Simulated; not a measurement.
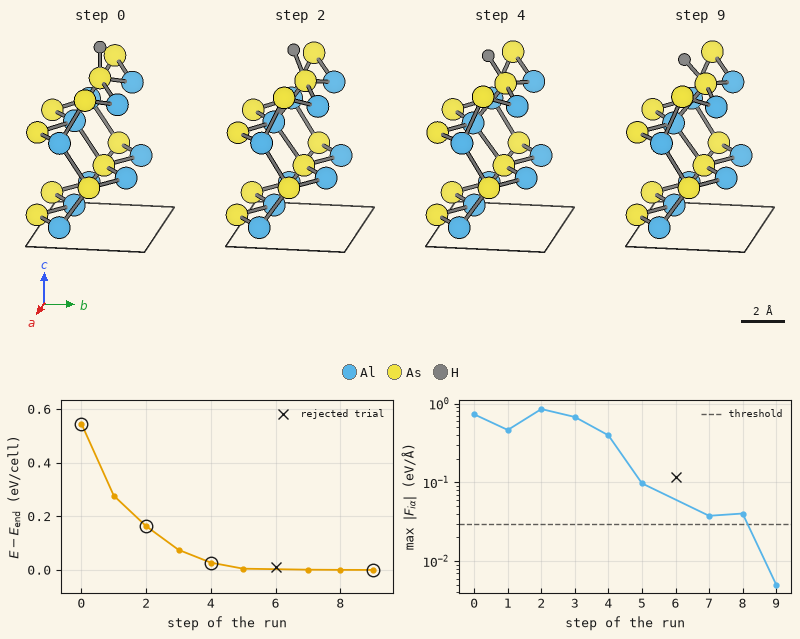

Frames of a constrained relaxation of a slab of composition Al₈As₈H (cut from the F-43m phase), marked on the history of the run. Style: ball-and-stick. Shown: the cell of the calculation, outlined in the plane, without the vacuum (origin shifted), slightly off an axis.

Case: H put at a top As site. The slab is the (1 1 0) face of AlAs with H on it. 8 atoms are held fixed.

Computed with DFT PBE+D3(BJ), scalar-relativistic, plane waves, PAW. (plane-wave cutoff 420 eV; k-point mesh 4 × 5 × 1; occupations gaussian; smearing width 0.05 eV; collinear spin; dipole correction; atoms relaxed in a fixed cell; force threshold 0.03 eV/Å; at most 70 steps)

### What happens along the run?

Over 8 accepted moves (9 points after the start) the energy falls by 0.546 eV per cell of the calculation. Largest force component left free by the constraints: 0.73 eV/Å at the start, 0.005 eV/Å at the end. The line search rejected the trial step at point 6 of the run, counted from 0. The largest move is that of the H atom, 0.98 Å at 49° to the normal (−c side). Largest moves by element: H 0.98 Å, As 0.38 Å, Al 0.23 Å. The lattice vectors keep their values. Among the contacts that change: Al–As 2.526 → 2.463 Å, Al–As 2.463 → 2.525 Å, Al–As 2.428 → 2.388 Å, Al–As 2.409 → 2.385 Å. Among the angles between lasting bonds that change: Al–As–H 150.5° → 100.1°, Al–As–Al 111.1° → 130.9°, Al–As–Al 111.1° → 96.4°. The run took 8.3 min on 4 threads of Intel(R) Xeon(R) 6975P-C (Granite Rapids), with other jobs on the host, peak memory 3.1 GiB. From step 0 to 2: the H atom moves most (0.34 Å), energy −0.382 eV per cell of the calculation. From step 2 to 4: the H atom moves most (0.39 Å), energy −0.136 eV per cell of the calculation. From step 4 to 9: the H atom moves most (0.27 Å), energy −27.2 meV per cell of the calculation.

```json
{"step": "0", "E − E(0), meV/atom": "0.00", "largest force component, eV/Å": "0.7322", "note": ""}
{"step": "1", "E − E(0), meV/atom": "-15.80", "largest force component, eV/Å": "0.4638", "note": ""}
{"step": "2", "E − E(0), meV/atom": "-22.49", "largest force component, eV/Å": "0.8555", "note": ""}
{"step": "3", "E − E(0), meV/atom": "-27.69", "largest force component, eV/Å": "0.6782", "note": ""}
{"step": "4", "E − E(0), meV/atom": "-30.50", "largest force component, eV/Å": "0.3965", "note": ""}
{"step": "5", "E − E(0), meV/atom": "-31.82", "largest force component, eV/Å": "0.0973", "note": ""}
{"step": "6", "E − E(0), meV/atom": "-31.56", "largest force component, eV/Å": "0.1189", "note": "rejected"}
{"step": "7", "E − E(0), meV/atom": "-32.04", "largest force component, eV/Å": "0.0377", "note": ""}
{"step": "8", "E − E(0), meV/atom": "-32.08", "largest force component, eV/Å": "0.0403", "note": ""}
{"step": "9", "E − E(0), meV/atom": "-32.10", "largest force component, eV/Å": "0.0050", "note": ""}
```

Limits of the set-up: the periodic images lie only 5.7 Å apart, so the values are limited by the cell's size.
